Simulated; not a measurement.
# What a change does: single-point calculation on H3ClO

System: H3ClO (R3m, 5 atoms in the cell).
Method of the first run: DFT PBEsol, scalar-relativistic, plane waves, PAW, no spin polarisation.

The structure derives from a Materials Project entry. Text and figures count atoms from 1; the logs count them from 0 in places.

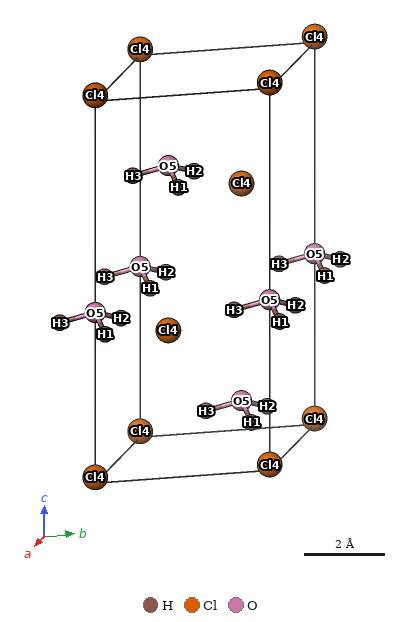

**Figure 1.** The structure as given in the input (ball-and-stick view of the cell 3 times as large as that of the calculation, set on its symmetry axes, seen slightly off an axis; atoms are numbered from 1 in the order of the input).

## Input, the first run
```yaml
crystal:
  lattice:
    - [2.2713881766, 1.3113865752, 3.309034525]
    - [-2.2713881766, 1.3113865752, 3.309034525]
    - [0.0, -2.6227731504, 3.3090345251]
  atoms:
    - { symbol: H, position: [0.64836696, 0.29676641, 0.29676641] }
    - { symbol: H, position: [0.29676641, 0.64836696, 0.29676641] }
    - { symbol: H, position: [0.29676641, 0.29676641, 0.64836696] }
    - { symbol: Cl, position: [0.01531504, 0.01531504, 0.01531504] }
    - { symbol: O, position: [0.44678618, 0.44678618, 0.44678618] }
basis:
  ecutwfc: 420
kpoints:
  mp_grid: { grid: [6, 6, 6] }
hamiltonian:
  xc: pbesol
scf:
  occupations: { method: gaussian, width: 0.05 }
output:
  forces: true
  stress: true
  eigenvalues: true
```

Hardware: 1 thread of an x86-64 CPU, shared host.

## Output, shortened to warnings, some set-up lines, iterations and results (the first run)
```
Basis set: ecut = 420 eV, 1127 PW (Γ), exchange–correlation on 60×60×60 points (8 copies of the dense FFT grid, shifted against one another)
Symmetry: 6 space group operations
k-points: 32 of 216 (time reversal used)
Initial density: superposition of atomic densities (neutral atoms: chi_scale 0, normalization atom), corrected by the library's trained network
[...]
SCF iter   1: F=—  HF=-1670.507494 eV  |F-HF|=—  |Δ(HF+E_count)|=         —  Δρ=6.26e-3  dr2=2.29e-2  ethr=1.77e-3  ⟨swp⟩=6.2  Hψ=2702  notcnv=0
SCF iter   2: F=—  HF=-1670.501183 eV  |F-HF|=—  |Δ(HF+E_count)|=   6.31e-3  Δρ=3.69e-3  dr2=4.74e-3  ethr=1.43e-4  ⟨swp⟩=2.3  Hψ=1004  notcnv=0  defer=32
SCF iter   3: F=—  HF=-1670.500559 eV  |F-HF|=—  |Δ(HF+E_count)|=   6.24e-4  Δρ=1.17e-3  dr2=4.66e-4  ethr=2.96e-5  ⟨swp⟩=2.0  Hψ=701  notcnv=0
SCF iter   4: F=—  HF=-1670.501131 eV  |F-HF|=—  |Δ(HF+E_count)|=   5.72e-4  Δρ=2.38e-4  dr2=2.30e-5  ethr=2.91e-6  ⟨swp⟩=2.1  Hψ=695  notcnv=0
SCF iter   5: F=—  HF=-1670.501176 eV  |F-HF|=—  |Δ(HF+E_count)|=   4.47e-5  Δρ=4.61e-5  dr2=7.99e-7  ethr=1.44e-7  ⟨swp⟩=3.0  Hψ=636  notcnv=0
SCF iter   6: F=-1670.501179 eV  HF=-1670.501179 eV  |F-HF|=6.70e-8  |Δ(HF+E_count)|=   3.11e-6  Δρ=1.08e-5  dr2=4.98e-8  ethr=6.25e-10  ⟨swp⟩=7.7  Hψ=2181  notcnv=0
SCF 1 converged in 6 iterations: F = -1670.501179 eV  dr2 = 4.98e-8
SCF converged after 6 iterations
Free energy (F): -1670.501179 eV
Harris-Foulkes:  -1670.501179 eV  (|F-HF|=6.70e-8)
Internal energy: -1670.501179 eV  (E = F + TS)
E sigma→0 (E₀):  -1670.501179 eV
Fermi energy:    1.910577 eV
--- Per-component energies (eV) ---
  E_band       = -125.307791
  E_kinetic    = 380.949261
  E_local      = -928.566488  (includes V_loc(G=0)·N_el)
  E_nonlocal   = 83.388729
  E_hartree    = 312.264265
  E_xc         = -204.937786
  E_vxc        = -248.756904  (∫ρ·V_xc dr)
  E_paw        = -797.353233  (= ΣΔE_a)
  E_vpaw       = -36.846556  (= ΣTr[D̂ρ^β])
  E_aug_tail   = -0.000719  (compensation charges beyond the density's cutoff)
  E_ewald      = -516.358929
  E_core_change = 0.113720  (= ΣΔE_core)
  E_smearing   = -0.000000  (= −TS)
  E_closure    = -0.000000  (closes the sum)
  Σ components = -1670.501179   (vs F -1670.501179, Δ=0.00e0)
--- Forces (eV/Å), atoms counted from 1 ---
  atom   1  H      1.56926761     0.90601708    -0.54386928
  atom   2  H     -1.56926761     0.90601708    -0.54386928
  atom   3  H      0.00000000    -1.81203415    -0.54386928
  atom   4  Cl     0.00000000    -0.00000000    -0.55521387
  atom   5  O      0.00000000     0.00000000     2.18674514
  max |Σ_I F_I| component: 7.66e-5 eV/Å
--- Stress (GPa, compression-positive) ---
       12.446977       0.000000       0.000000
       -0.000000      12.446977      -0.000000
        0.000000      -0.000000       3.021256
  P = ⅓ Tr σ = 9.3051 GPa (93.051 kbar)
```

For the second run the input was changed thus:
```diff
-    - [2.2713881766, 1.3113865752, 3.309034525]
-    - [-2.2713881766, 1.3113865752, 3.309034525]
-    - [0.0, -2.6227731504, 3.3090345251]
+    - [2.5104816689, 1.4494272673, 3.4831942369]
+    - [-2.5104816689, 1.4494272673, 3.4831942369]
+    - [0.0, -2.8988545346, 3.4831942369]
```

What does this change do to the results?

With the same functional and potentials, the second run lies 8.7 meV per atom lower. The gap on the mesh goes from 5.97 to 4.94 eV. The pressure goes from 9.31 to −5.66 GPa. The largest force goes from 2.187 to 1.102 eV/Å. The volume per atom goes from 11.83 to 15.21 Å³. The number of SCF iterations is the same. The plane waves at Γ go from 1127 to 1499.

## Output, shortened to warnings, some set-up lines, iterations and results (the second run)
```
Basis set: ecut = 420 eV, 1499 PW (Γ), exchange–correlation on 64×64×64 points (8 copies of the dense FFT grid, shifted against one another)
Symmetry: 6 space group operations
k-points: 32 of 216 (time reversal used)
Initial density: superposition of atomic densities (neutral atoms: chi_scale 0, normalization atom), corrected by the library's trained network
[...]
SCF iter   1: F=—  HF=-1670.553256 eV  |F-HF|=—  |Δ(HF+E_count)|=         —  Δρ=6.42e-3  dr2=3.39e-2  ethr=1.77e-3  ⟨swp⟩=6.5  Hψ=2645  notcnv=0
SCF iter   2: F=—  HF=-1670.547538 eV  |F-HF|=—  |Δ(HF+E_count)|=   5.72e-3  Δρ=4.98e-3  dr2=1.25e-2  ethr=2.12e-4  ⟨swp⟩=3.0  Hψ=1094  notcnv=0  defer=32
SCF iter   3: F=—  HF=-1670.544598 eV  |F-HF|=—  |Δ(HF+E_count)|=   2.94e-3  Δρ=1.30e-3  dr2=7.14e-4  ethr=7.84e-5  ⟨swp⟩=2.0  Hψ=703  notcnv=0
SCF iter   4: F=—  HF=-1670.544807 eV  |F-HF|=—  |Δ(HF+E_count)|=   2.09e-4  Δρ=1.74e-4  dr2=1.21e-5  ethr=4.46e-6  ⟨swp⟩=2.9  Hψ=695  notcnv=0
SCF iter   5: F=—  HF=-1670.544817 eV  |F-HF|=—  |Δ(HF+E_count)|=   9.51e-6  Δρ=3.44e-5  dr2=4.85e-7  ethr=7.54e-8  ⟨swp⟩=2.0  Hψ=517  notcnv=0
SCF iter   6: F=-1670.544818 eV  HF=-1670.544817 eV  |F-HF|=2.68e-8  |Δ(HF+E_count)|=   8.92e-7  Δρ=7.01e-6  dr2=2.67e-8  ethr=6.25e-10  ⟨swp⟩=6.9  Hψ=2015  notcnv=0
SCF 1 converged in 6 iterations: F = -1670.544818 eV  dr2 = 2.67e-8
SCF converged after 6 iterations
Free energy (F): -1670.544818 eV
Harris-Foulkes:  -1670.544817 eV  (|F-HF|=2.68e-8)
Internal energy: -1670.544818 eV  (E = F + TS)
E sigma→0 (E₀):  -1670.544818 eV
Fermi energy:    0.084341 eV
--- Per-component energies (eV) ---
  E_band       = -138.917694
  E_kinetic    = 369.446716
  E_local      = -976.789591  (includes V_loc(G=0)·N_el)
  E_nonlocal   = 81.418200
  E_hartree    = 333.368391
  E_xc         = -201.853711
  E_vxc        = -244.674085  (∫ρ·V_xc dr)
  E_paw        = -795.810648  (= ΣΔE_a)
  E_vpaw       = -35.052197  (= ΣTr[D̂ρ^β])
  E_aug_tail   = -0.000467  (compensation charges beyond the density's cutoff)
  E_ewald      = -480.437427
  E_core_change = 0.113720  (= ΣΔE_core)
  E_smearing   = -0.000000  (= −TS)
  E_closure    = -0.000000  (closes the sum)
  Σ components = -1670.544818   (vs F -1670.544818, Δ=0.00e0)
--- Forces (eV/Å), atoms counted from 1 ---
  atom   1  H     -0.93322982    -0.53880049     0.22529458
  atom   2  H      0.93322982    -0.53880049     0.22529458
  atom   3  H      0.00000000     1.07760098     0.22529458
  atom   4  Cl     0.00000000     0.00000000     0.42614822
  atom   5  O     -0.00000000     0.00000000    -1.10210616
  max |Σ_I F_I| component: 7.42e-5 eV/Å
--- Stress (GPa, compression-positive) ---
       -7.655080       0.000000      -0.000000
        0.000000      -7.655080      -0.000000
       -0.000000      -0.000000      -1.664765
  P = ⅓ Tr σ = -5.6583 GPa (-56.583 kbar)
```

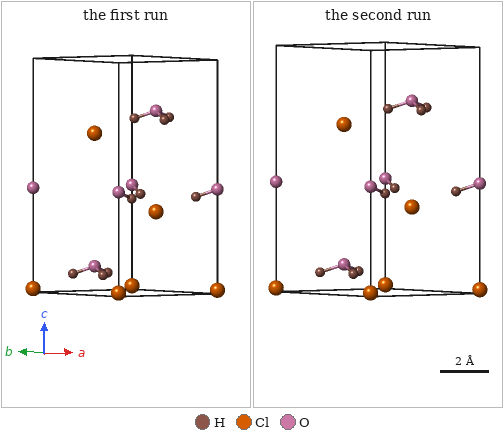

**Figure 2.** The two input geometries at one scale (ball-and-stick view of the cell 3 times as large as that of the calculation, set on its symmetry axes, seen at an oblique angle). No atom moves by more than 0.005 Å relative to the cell. Cell: a = b 4.543 → 5.021 Å (+10.5 %), c 9.927 → 10.450 Å (+5.3 %). Volume +28.6 %. Among the contacts that change: H–O 0.978 → 1.075 Å.

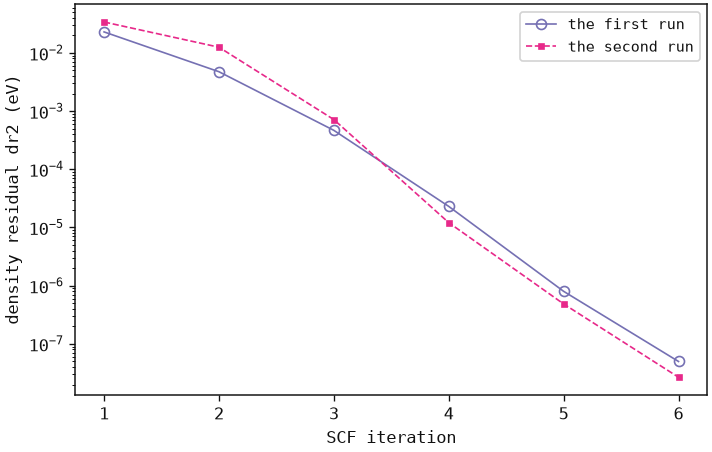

**Figure 3.** Convergence of the two runs: density residual dr2 against the SCF iteration. The first run takes 6 iterations in all, and the second run takes 6.

## The two runs side by side

```tsv
quantity	the first run	the second run
outcome	converged	converged
free energy per atom (eV)	−334.1002	−334.1090
gap on the mesh (eV)	5.97	4.94
pressure (GPa)	9.31	−5.66
volume per atom (Å³)	11.83	15.21
largest force (eV/Å)	2.187	1.102
SCF iterations	6	6
irreducible k-points	32	32
plane waves at Γ	1127	1499
wall time (shared host)	2.1 s	2.4 s
```
